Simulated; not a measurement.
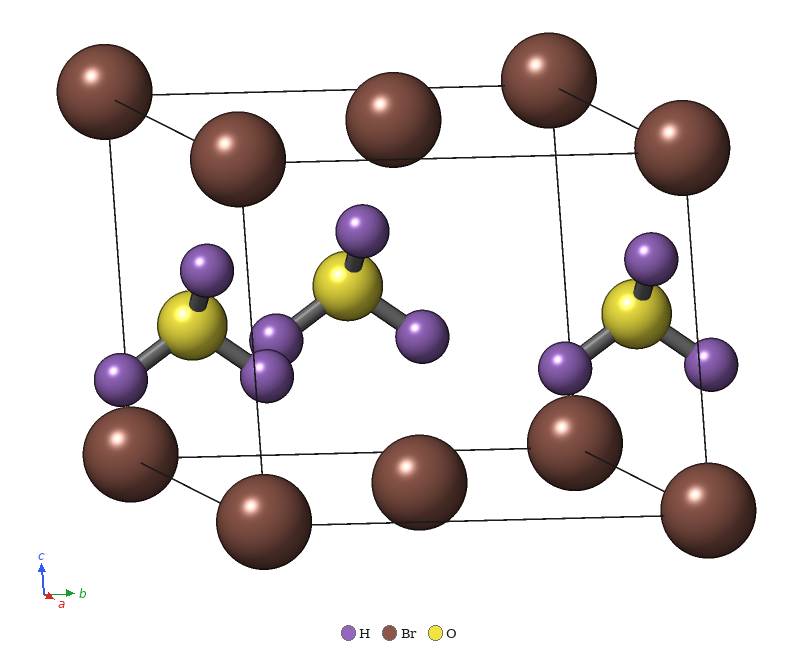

The figure gives a ball-and-stick picture of the atoms, viewed slightly off an axis. The outline marks the conventional unit cell. Finite groups of bonded atoms are drawn whole.

H$_{3}$BrO, space group Cm (No. 8), a = 6.727 Å, b = 5.044 Å, c = 4.112 Å, α = 90.00°, β = 108.65°, γ = 90.00°. Provenance: a structure listed in the Materials Project. The cell was then strained or its atoms displaced on purpose. The program was used for an electronic-structure calculation on it.

This one geometry was computed with an electronic-structure code (DFT, plane waves, PAW) at three levels of theory: PBE, HSE06 and r2SCAN.

Which level gives the highest pressure at this volume, and what does that say about its equilibrium volume?

Highest: PBE (1.9 GPa), which points to the largest equilibrium volume. Lowest, with the smallest volume: HSE06 (0.2 GPa) and r2SCAN (0.0 GPa). Levels within 0.5 GPa of each other can't be told apart.

How does the band gap change with the level of theory?

PBE: a gap of 4.38 eV, direct; r2SCAN: a gap of 4.95 eV, direct; HSE06: a gap of 5.62 eV, direct.

Collect the results in a table.

| level | cutoff (eV) | k-mesh of the run's cell | gap (eV) | pressure (GPa) |
| --- | --- | --- | --- | --- |
| PBE | 420 | 6×6×6 | 4.38 | 1.9 |
| HSE06 | 420 | 4×4×4 | 5.62 | 0.2 |
| r2SCAN | 500 | 6×6×6 | 4.95 | 0.0 |

Gaps are taken on the k-mesh, the band path or extra points of each run.

Wall-clock times with 5 atoms in the input: PBE single point, 2 s; r2SCAN single point, 4.5 s; HSE06 single point, 33 s. They ran on 4 threads of Intel Xeon Platinum 8259CL (Skylake/Cascade Lake). Launch command: `dft run input.yaml --threads 4 --pin off --max-ram 4608MiB --backend cpu --events-out ev --progress --plain --runs-dir out`. This isn't a like-for-like benchmark. The hosts were shared, and the program was a development build.
